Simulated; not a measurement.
Single-point calculation of Si3N2

System: Si3N2 (5 atoms in the cell).
Method: DFT PBE, scalar-relativistic, plane waves, PAW, spin-polarised.

The structure was made by swapping elements on the sites of another compound; it need not be a known phase. It belongs to a series of runs on one base structure; here: Hf -> Si on all its sites. Figures and captions count atoms from 1; the log counts them from 0 in places.

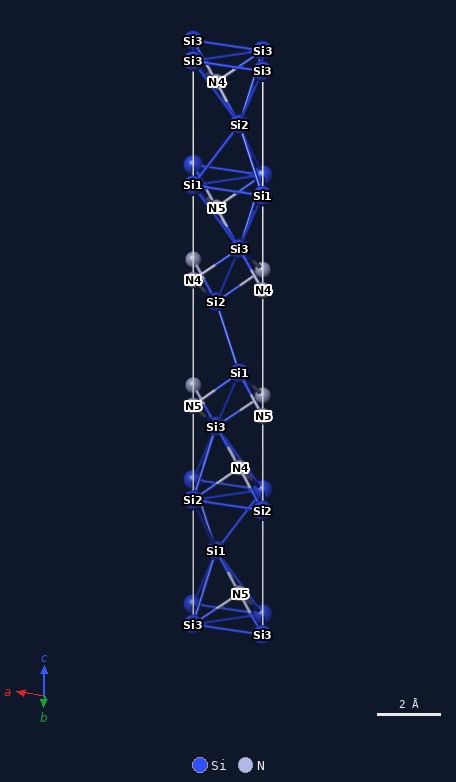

The input geometry (ball-and-stick view of the cell 3 times as large as that of the calculation, set on its symmetry axes, seen at an oblique angle; atoms are numbered from 1 in the order of the input).

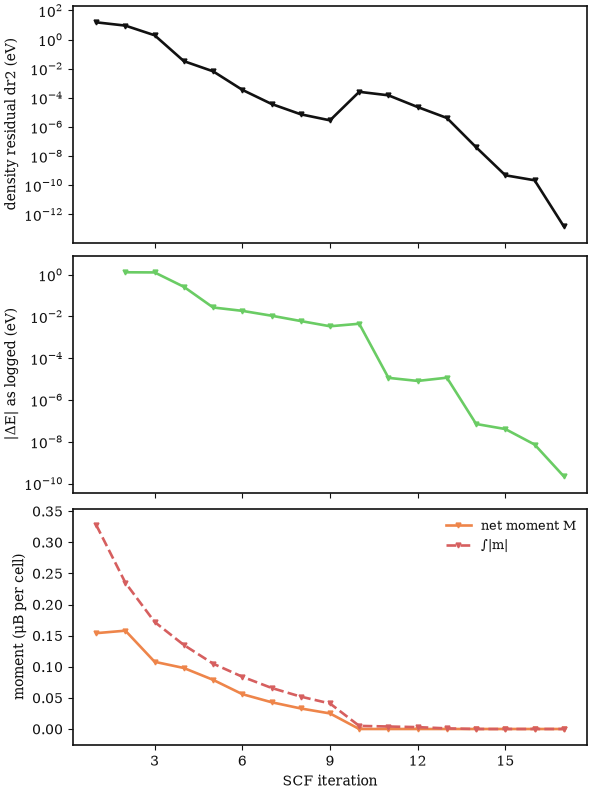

Convergence of the self-consistent field: density residual dr2, size of the energy change and magnetic moment against the SCF iteration. The residual comes down, with one marked jump up, by a factor of about 90, at step 10. The net moment goes from 0.2 to 0.0 μB per cell, and ∫|m| falls to zero.

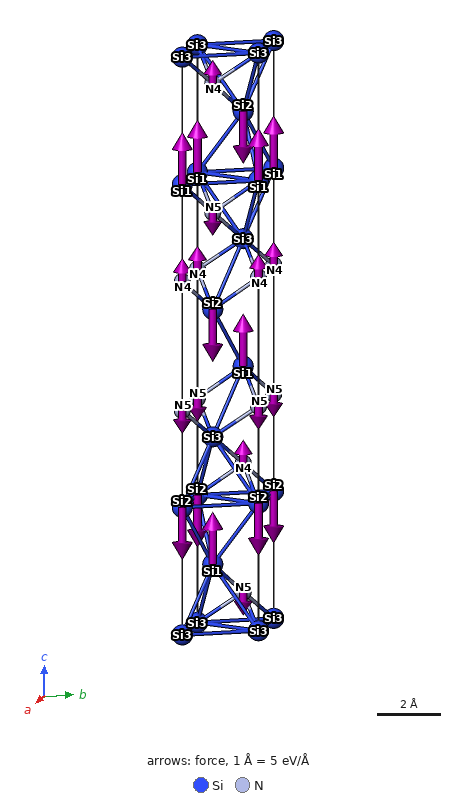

Forces on the atoms as pink arrows (ball-and-stick view of the cell 3 times as large as that of the calculation, set on its symmetry axes, seen slightly off an axis; atoms are numbered from 1 in the order of the input). The largest act on Si1, Si2 (8.56 eV/Å); N4, N5 (3.83 eV/Å). The geometry is not a stationary point of this energy.

These pictures come from the run below.

## Input
```yaml
crystal:
  lattice:
    - [1.2915520813, 0.7456779418, 6.2429938996]
    - [-1.2915520813, 0.7456779418, 6.2429938996]
    - [0.0, -1.4913558836, 6.2429938996]
  atoms:
    - { symbol: Si, position: [0.7792855445, 0.7792855445, 0.7792855445] }
    - { symbol: Si, position: [0.2207144555, 0.2207144555, 0.2207144555] }
    - { symbol: Si, position: [0.0, 0.0, 0.0] }
    - { symbol: "N", position: [0.6114926723, 0.6114926723, 0.6114926723], spin: 1.0 }
    - { symbol: "N", position: [0.3885073277, 0.3885073277, 0.3885073277], spin: 1.0 }
basis:
  ecutwfc: 420
kpoints:
  mp_grid: { grid: [12, 12, 12] }
hamiltonian:
  xc: pbe
scf:
  occupations: { method: gaussian, width: 0.1 }
  lower_state_search: "off"
output:
  forces: true
  stress: true
  eigenvalues: true
  populations: true
magnetization:
  spin_polarized: true
```

Launch command:
```bash
dft run input.yaml --threads 1 --pin off --max-ram 2560MiB --backend cpu --events-out ev --progress --plain --runs-dir out
```

## Log
```
basis.fft_grid_basis auto: the FFT boxes are laid along the combinations [[1, 0, -1], [0, 1, -1], [0, 0, 1]] of the cell's own vectors, 2.583, 2.583 and 6.419 Å long. The dense box has 18×18×45 points. Along the cell's own vectors, as sized, it would have 45×45×45, 6.25 times as many. Of the 12 symmetry operations that the crystal satisfies within crystal.symmetry.tolerance (time reversal apart; of a slab, those that keep its plane) the dense box along the cell's own vectors carries 12, and the one as laid loses 8 of those. basis.fft_grid_basis: typed keeps the cell's own vectors: state it where this run's energies or levels are differenced outside the engine with another run's, or held beside a run that keeps those vectors.
Engine: dft, x86_64-unknown-linux-gnu
Pseudopotentials: kind: paw
Pseudopotential: Si, paw, valence charge 4, recommended cutoff 420 eV (normal), Si.paw
Pseudopotential: N, paw, valence charge 5, recommended cutoff 420 eV (normal), N.paw
Functional definition: PBE
  parameter kappa = 0.804
  parameter beta = 0.06672455060314922
  exchange = pbe_x(kappa = kappa, mu = beta*pi^2/3)
  correlation = pbe_c(beta = beta)
Crystal: 5 atoms, lattice volume = 36.075 Å³
Basis set: ecut = 420 eV, 735 PW (Γ), FFT grids on a1−a3, a2−a3, a3, exchange–correlation on 36×36×90 points (8 copies of the dense FFT grid, shifted against one another)
Bands: 17, of which v1, the nominal top of the filled ones, is band 11 counted from 1 (10 counted from 0)
Symmetry: 12 space group operations
Space group: R-3m (ITA 166), of the structure as read, at distance tolerance 3.3e-5 Å
Magnetic group: BNS 166.97 (UNI 1327), of the structure as read, at distance tolerance 3.3e-5 Å
k-points: 189 of 1728
Non-local potential: Si, projectors of the file, l = 0: 2, l = 1: 2, l = 2: 2
Non-local potential: N, projectors of the file, l = 0: 2, l = 1: 2, l = 2: 1
PAW form: soft (Blöchl's): semilocal exchange-correlation on the pseudo side does not see the compensation charge
PAW one-centre angular grid: Si, 110 points (default); XC on 64 Gauss nodes
PAW one-centre angular grid: N, 110 points (default); XC on 64 Gauss nodes
Initial density: superposition of atomic densities (chi_scale 0.1, normalization cell, long waves kept (reshape's long-wave potential 0.71 eV rms))
Starting moments: Σ|m| = 2 μB on 2 of 5 sites
Initial wavefunctions: pseudopotential atomic-orbital guess
Functional: x = pbe(κ = 0.804, μ = 0.2195149727645171), c = pbe(β = 0.06672455060314922)
SCF iter   1: F=—  HF=-2670.171994 eV  |F-HF|=—  |Δ(HF+E_count)|=         —  Δρ=9.73e-2 (↑6.06e-2 ↓9.73e-2)  dr2=1.53e1  dr2_m=8.76e-1  M=0.154 μB ∫|m|=0.328 μB  β_m=0.30  ethr=3.10e-3  ⟨swp⟩=5.8  Hψ=36762  notcnv=0
preconditioner: auto → none  [metal: Δε(μ)=0.012 eV  Ē_g=16.008 eV  σ=0.100 eV  W_gap=0.06  n_scr=4 (ndim 8)  ℏωp=29.0 eV  f_vac=0.000  D(μ)=1.14/eV (n_scr^D=4)  sad-step TF]
SCF iter   2: F=—  HF=-2668.865966 eV  |F-HF|=—  |Δ(HF+E_count)|=    1.31e0  Δρ=6.50e-2 (↑4.61e-2 ↓6.50e-2)  dr2=9.08e0  dr2_m=4.64e-1  M=0.158 μB ∫|m|=0.235 μB  β_m=0.30  ethr=3.10e-3  ⟨swp⟩=2.6  Hψ=14391  notcnv=0  defer=531
SCF iter   3: F=—  HF=-2667.574021 eV  |F-HF|=—  |Δ(HF+E_count)|=    1.29e0  Δρ=3.41e-2 (↑3.41e-2 ↓3.05e-2)  dr2=1.97e0  dr2_m=2.60e-1  M=0.108 μB ∫|m|=0.172 μB  β_m=0.30  ethr=3.10e-3  ⟨swp⟩=4.2  Hψ=20078  notcnv=0  defer=558
SCF iter   4: F=—  HF=-2667.309878 eV  |F-HF|=—  |Δ(HF+E_count)|=   2.64e-1  Δρ=2.27e-2 (↑2.27e-2 ↓2.11e-2)  dr2=3.30e-2  dr2_m=1.41e-1  M=0.098 μB ∫|m|=0.135 μB  β_m=0.30  ethr=3.10e-3  ⟨swp⟩=2.6  Hψ=11967  notcnv=0  defer=533
SCF iter   5: F=—  HF=-2667.336840 eV  |F-HF|=—  |Δ(HF+E_count)|=   2.70e-2  Δρ=1.62e-2 (↑1.62e-2 ↓1.49e-2)  dr2=6.62e-3  dr2_m=7.84e-2  M=0.079 μB ∫|m|=0.105 μB  β_m=0.30  ethr=1.50e-4  ⟨swp⟩=2.9  Hψ=11156  notcnv=0  defer=534
SCF iter   6: F=—  HF=-2667.355414 eV  |F-HF|=—  |Δ(HF+E_count)|=   1.86e-2  Δρ=1.17e-2 (↑1.15e-2 ↓1.17e-2)  dr2=3.54e-4  dr2_m=4.44e-2  M=0.056 μB ∫|m|=0.084 μB  β_m=0.30  ethr=3.01e-5  ⟨swp⟩=2.4  Hψ=9491  notcnv=0  defer=534
SCF iter   7: F=—  HF=-2667.366289 eV  |F-HF|=—  |Δ(HF+E_count)|=   1.09e-2  Δρ=8.70e-3 (↑8.70e-3 ↓8.69e-3)  dr2=3.80e-5  dr2_m=2.50e-2  M=0.043 μB ∫|m|=0.066 μB  β_m=0.30  ethr=1.61e-6  ⟨swp⟩=2.0  Hψ=10048  notcnv=0  defer=534
SCF iter   8: F=—  HF=-2667.372337 eV  |F-HF|=—  |Δ(HF+E_count)|=   6.05e-3  Δρ=6.55e-3 (↑6.55e-3 ↓6.55e-3)  dr2=7.41e-6  dr2_m=1.42e-2  M=0.033 μB ∫|m|=0.052 μB  β_m=0.30  ethr=1.73e-7  ⟨swp⟩=3.1  Hψ=12989  notcnv=0  defer=534
Mixer restart at iter 8: flushing history
spin-set hold released at iteration 8 (site moments contracting): the magnetisation degrees of freedom join the quasi-Newton model from the next iteration; the mixer history was flushed
SCF iter   9: F=—  HF=-2667.375733 eV  |F-HF|=—  |Δ(HF+E_count)|=   3.40e-3  Δρ=4.95e-3 (↑4.93e-3 ↓4.95e-3)  dr2=2.85e-6  dr2_m=8.07e-3  M=0.025 μB ∫|m|=0.041 μB  β_m=0.65  ethr=3.37e-8  ⟨swp⟩=3.1  Hψ=13288  notcnv=0  defer=534
SCF iter  10: F=—  HF=-2667.380227 eV  |F-HF|=—  |Δ(HF+E_count)|=   4.49e-3  Δρ=2.95e-4 (↑2.19e-4 ↓2.95e-4)  dr2=2.59e-4  dr2_m=1.42e-5  M=0.000 μB ∫|m|=0.005 μB  β_m=0.54  ethr=1.30e-8  ⟨swp⟩=4.2  Hψ=17155  notcnv=0  defer=534
SCF iter  11: F=—  HF=-2667.380215 eV  |F-HF|=—  |Δ(HF+E_count)|=   1.15e-5  Δρ=2.59e-4 (↑2.59e-4 ↓1.56e-4)  dr2=1.49e-4  dr2_m=1.10e-5  M=0.000 μB ∫|m|=0.004 μB  β_m=0.43  ethr=1.30e-8  ⟨swp⟩=3.4  Hψ=12548  notcnv=0  defer=534
SCF iter  12: F=—  HF=-2667.380207 eV  |F-HF|=—  |Δ(HF+E_count)|=   8.18e-6  Δρ=1.45e-4 (↑1.45e-4 ↓1.15e-4)  dr2=2.33e-5  dr2_m=4.96e-6  M=0.000 μB ∫|m|=0.003 μB  β_m=0.72  ethr=1.30e-8  ⟨swp⟩=2.5  Hψ=10295  notcnv=0  defer=536
SCF iter  13: F=—  HF=-2667.380219 eV  |F-HF|=—  |Δ(HF+E_count)|=   1.17e-5  Δρ=7.23e-5 (↑7.23e-5 ↓3.00e-5)  dr2=4.15e-6  dr2_m=4.96e-7  M=0.000 μB ∫|m|=0.001 μB  β_m=0.58  ethr=1.30e-8  ⟨swp⟩=2.2  Hψ=9885  notcnv=0  defer=536
iter 14 did not close the SCF: its close was put off for a magnetic moment that had not settled (scf_convergence_deferred on its scf_iter line)
SCF iter  14: F=-2667.380219 eV  HF=-2667.380219 eV  |F-HF|=3.88e-9  |Δ(HF+E_count)|=   7.10e-8  Δρ=9.90e-6 (↑9.90e-6 ↓6.79e-6)  dr2=4.04e-8  dr2_m=1.94e-8  M=-0.000 μB ∫|m|=0.000 μB  β_m=0.67  ethr=4.55e-10  ⟨swp⟩=9.9  Hψ=40775  notcnv=0
iter 15 did not close the SCF: its close was put off for a magnetic moment that had not settled (scf_convergence_deferred on its scf_iter line)
SCF iter  15: F=-2667.380219 eV  HF=-2667.380219 eV  |F-HF|=5.00e-9  |Δ(HF+E_count)|=   4.05e-8  Δρ=2.89e-6 (↑2.89e-6 ↓2.55e-6)  dr2=4.82e-10  dr2_m=2.32e-9  M=-0.000 μB ∫|m|=0.000 μB  β_m=0.78  ethr=1.84e-10  ⟨swp⟩=2.2  Hψ=20821  notcnv=0
iter 16 did not close the SCF: its close was put off for a magnetic moment that had not settled (scf_convergence_deferred on its scf_iter line)
SCF iter  16: F=-2667.380219 eV  HF=-2667.380219 eV  |F-HF|=1.18e-11  |Δ(HF+E_count)|=   7.35e-9  Δρ=6.46e-7 (↑5.58e-7 ↓6.46e-7)  dr2=2.19e-10  dr2_m=9.04e-11  M=-0.000 μB ∫|m|=0.000 μB  β_m=0.75  ethr=2.19e-12  ⟨swp⟩=1.0  Hψ=20777  notcnv=0
SCF iter  17: F=-2667.380219 eV  HF=-2667.380219 eV  |F-HF|=6.82e-12  |Δ(HF+E_count)|=  2.19e-10  Δρ=1.11e-7 (↑1.11e-7 ↓1.04e-7)  dr2=1.49e-13  dr2_m=3.74e-12  M=-0.000 μB ∫|m|=0.000 μB  ethr=1.00e-12  ⟨swp⟩=1.0  Hψ=17976  notcnv=0
WARN: the starting moments were not kept: the SCF closed with an absolute magnetisation of 2.8e-6 μB, where they sum to 2 μB in size (2 sites). That is at most 0.1 of that sum. Measured as dr2_m measures the in/out step, that magnetisation stands 8.1e-13 eV from none, at or under the dr2_threshold of 1.0e-7 eV: it is no larger than a step whose dr2_m would equal this threshold. The system may hold no moment; this SCF shows only that its start led to no more than that. To try another start: raise the starting moments (crystal.atoms[].spin, magnetization.per_species, magnetization.initial_magnetization, or on a non-collinear deck that types none of these the spinor_matrix: blocks that start its atoms; where the total moment is fixed, keep their sum and leave initial_magnetization as it is; typed ones take the place of any that the run laid by itself, positive ones on a crystal's lanthanoids without a Hubbard term where scf.initial_density.shell_occupations: [] is typed) or, if the notice of its spin-set hold's release reads "site moments contracting" or "site moments show no strong build", lengthen the hold (scf.mixing.spin_hold: { on: { confirm: 4 } }). Each may lead to a state that holds a moment. A second SCF, from the converged charge density, with the starting moments and any scf.initial_density.shell_occupations laid on it anew, would have followed, and was not run: the deck does not ask for one (magnetization.retry_lost_moments is false, the default). To let it run, set magnetization.retry_lost_moments: true and run the deck again, where that key's refused combinations let it; where memory then withholds it, that run's warning says so.
SCF 1 converged in 17 iterations: F = -2667.380219 eV  dr2 = 1.49e-13
  greatest PAW one-centre occupation: 0.812 electrons in one spin orbital (limit 2), on the N atom at site 4 (counted from 0), in its partial waves of l = 0
SCF converged after 17 iterations
Magnetization: -0.0000 μB (11.0000 up, 11.0000 down)
Absolute magnetization: 0.0000 μB (∫|ρ↑−ρ↓|, with the PAW one-centre terms)
Spin contamination: 0.0000 ħ² per cell (⟨S²⟩ above its minimum at these occupations)
Per-site moments (μB) at R_I (Å): [(-2.3029113431830123e-7, 0.7585592504336635), (-2.3029113432792962e-7, 0.7585592504336638), (-1.8261056908575189e-7, 0.7484300964009304), (6.251284708676218e-9, 0.7484300964009304), (6.251284708581922e-9, 0.7484300964009306)]
Free energy (F): -2667.380219 eV
Harris-Foulkes:  -2667.380219 eV  (|F-HF|=6.82e-12)
Internal energy: -2667.372757 eV  (E = F + TS)
E sigma→0 (E₀):  -2667.376488 eV
Entropy (-TS):   -0.007462 eV (-1.492 meV/atom)
Fermi energy:    20.400811 eV
--- Per-component energies (eV) ---
  E_band       = 187.487444
  E_kinetic    = 448.439860
  E_local      = -442.591128  (includes V_loc(G=0)·N_el)
  E_nonlocal   = 171.837782
  E_hartree    = 189.511602
  E_xc         = -306.728482
  E_vxc        = -321.108597  (∫ρ·V_xc dr)
  E_paw        = -1794.995144  (= ΣΔE_a)
  E_vpaw       = -48.113913  (= ΣTr[D̂ρ^β])
  E_aug_tail   = 0.000236  (compensation charges beyond the density's cutoff)
  E_ewald      = -932.847482
  E_smearing   = -0.007462  (= −TS)
  E_closure    = -0.000000  (closes the sum)
  Σ components = -2667.380219   (vs F -2667.380219, Δ=0.00e0)
--- Forces (eV/Å), atoms counted from 1 ---
  atom   1  Si     0.00000000     0.00000000     8.56416376
  atom   2  Si    -0.00000000    -0.00000000    -8.56416376
  atom   3  Si    -0.00000000     0.00000000     0.00000000
  atom   4  N      0.00000000     0.00000000     3.82706831
  atom   5  N     -0.00000000    -0.00000000    -3.82706831
  max |Σ_I F_I| component: 3.55e-15 eV/Å
--- Stress (GPa, compression-positive) ---
       93.899643      -0.000000       0.000000
       -0.000000      93.899643      -0.000000
        0.000000      -0.000000     170.108261
  P = ⅓ Tr σ = 119.3025 GPa (1193.025 kbar)
--- Band table (eV; the first three rows and the last of 378) ---
  k-point 0 ↑: bands = ["-6.7359", "-3.9728", "2.7755", "9.1796", "10.0323", "12.6178", "12.6178", "13.4531", "13.4531", "20.7251", "22.0688", "23.1662", "25.3227", "25.3227", "26.5156", "26.5156", "28.1177"]
  k-point 1 ↑: bands = ["-6.5673", "-3.8252", "2.9623", "9.1582", "10.2329", "11.8369", "12.3677", "12.8164", "13.3297", "20.5371", "22.6044", "23.6132", "24.5798", "25.6444", "25.7365", "26.9189", "27.3779"]
  k-point 2 ↑: bands = ["-6.0668", "-3.3912", "3.5138", "8.9010", "10.2666", "10.5293", "11.5302", "11.7913", "12.9666", "20.0000", "22.1786", "23.4945", "24.0699", "24.9401", "26.1760", "26.4773", "27.6348"]
  k-point 188 ↓: bands = ["-6.6839", "-4.1442", "4.1836", "5.6596", "12.6084", "12.6084", "13.3959", "13.4668", "13.4668", "18.8905", "22.0063", "23.7266", "25.1856", "25.1856", "26.9157", "26.9157", "28.8198"]
--- Löwdin populations: 5 sites ---
  site symbol       q [e]    m [muB]
     0     Si      3.3680    -0.0000
     1     Si      3.3680    -0.0000
     2     Si      2.6927    -0.0000
     3      N      5.8699     0.0000
     4      N      5.8699     0.0000
  spilling = 0.037787 (of n_electrons = 22.000000)
```

## File populations.tsv
```
# site	symbol	l	j	q_up	q_dn
# orbitals = lowdin
# n_electrons = 22.000000
# spilling = 0.037787
0	Si	0_3S	-	0.554845	0.554845
0	Si	1_3P	-	1.129173	1.129174
1	Si	0_3S	-	0.554845	0.554845
1	Si	1_3P	-	1.129173	1.129174
2	Si	0_3S	-	0.456062	0.456062
2	Si	1_3P	-	0.890298	0.890299
3	N	0_2S	-	0.704095	0.704095
3	N	1_2P	-	2.230879	2.230879
4	N	0_2S	-	0.704095	0.704095
4	N	1_2P	-	2.230879	2.230879
```

## Key numbers

- outcome: converged
- space group (tolerance 0.01 Å): R-3m (166)
- electrons treated: 22
- free energy: −2667.3802 eV
- Fermi energy: 20.401 eV
- gap on the k-point mesh: none (metallic)
- net moment of the cell: 0.00 μB
- integrated absolute moment: 0.00 μB
- pressure: 119.30 GPa
- largest force (length of the vector): 8.564 eV/Å
- hardware: 1 thread of Intel Xeon @ 2.50GHz (Skylake/Cascade Lake), 192 GiB of memory available, shared host
- wall time: 64 s
- peak memory: 0.49 GiB

## Notes

The program warns: starting moments were lost or changed.
